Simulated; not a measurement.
Consider TiAl3.

The calculation's input:

```
crystal:
  lattice:
    - [3.9173238526, 0.0, 0.0]
    - [0.0, 3.9173238526, 0.0]
    - [0.0, 0.0, 3.9173238526]
  atoms:
    - { symbol: Ti, position: [0.0, 0.0, 0.0] }
    - { symbol: Al, position: [0.5, 0.5, 0.0] }
    - { symbol: Al, position: [0.5, 0.0, 0.5] }
    - { symbol: Al, position: [0.0, 0.5, 0.5] }
basis:
  ecutwfc: 420
kpoints:
  mp_grid: { grid: [12, 12, 12] }
hamiltonian:
  xc: pbesol
scf:
  occupations: { method: fermi_dirac, width: 0.15 }
output:
  forces: true
  stress: true
  eigenvalues: true
  write_density: true
  write_potential: true
  elf: true
  volumetric_format: npy
relax:
  adjacent_minimum: "off"
  f_tol: 0.001
  max_steps: 60
  cell: { stress_tol: 0.02, p_target: 3.0 }
```

Command:

```sh
dft run input.yaml --threads 1 --pin off --max-ram 3072MiB --backend cpu --events-out ev --progress --plain --runs-dir out
```

Below, planes, directions and counts refer to the conventional cell (a = 3.92 Å, b = 3.92 Å, c = 3.92 Å, α = 90.00°, β = 90.00°, γ = 90.00°).

The fields are those of the relaxed geometry.

Space group Pm-3m; a cell that goes back to a database of computed crystals (as listed there, or changed since), not necessarily the ambient phase; computed pressure about 3 GPa in this cell; computed without spin polarisation.

The calculation used DFT PBEsol, scalar-relativistic, plane waves, PAW.

What will maps of the valence pseudo-density and electron localisation function show?

Answer. Ti–Al (2.77 Å): the density is about 0.22 e/Å³ at the midpoint; the ELF is about 0.35 at the midpoint.

Does the calculation make it a metal, or give it a gap?

Answer. It is metallic or semimetallic at this level of theory: no gap opens.

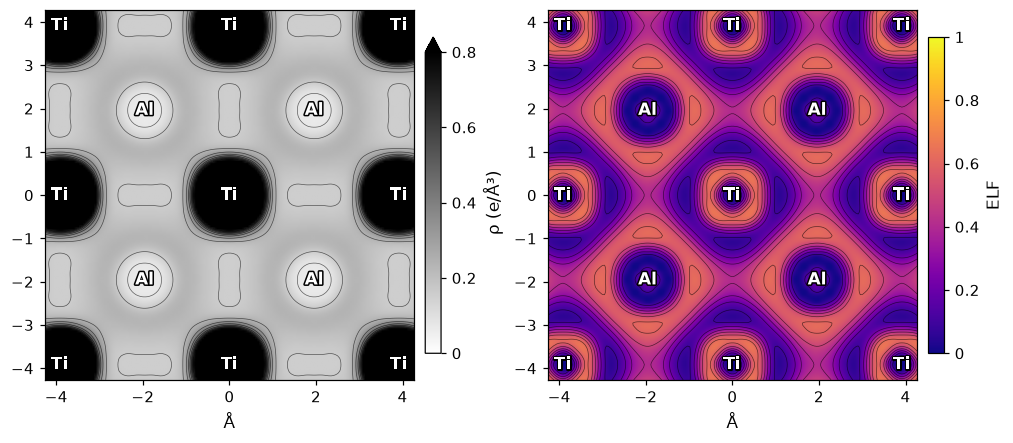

Computed valence pseudo-density and electron localisation function on the (010) plane of the conventional cell, in this order. 

Run time: the PBEsol cell relaxation behind this (4 atoms in its input) took 31 s of wall time on one thread of AMD EPYC 7571, with a peak memory of 0.43 GiB. The host was shared, and the program was a development build.
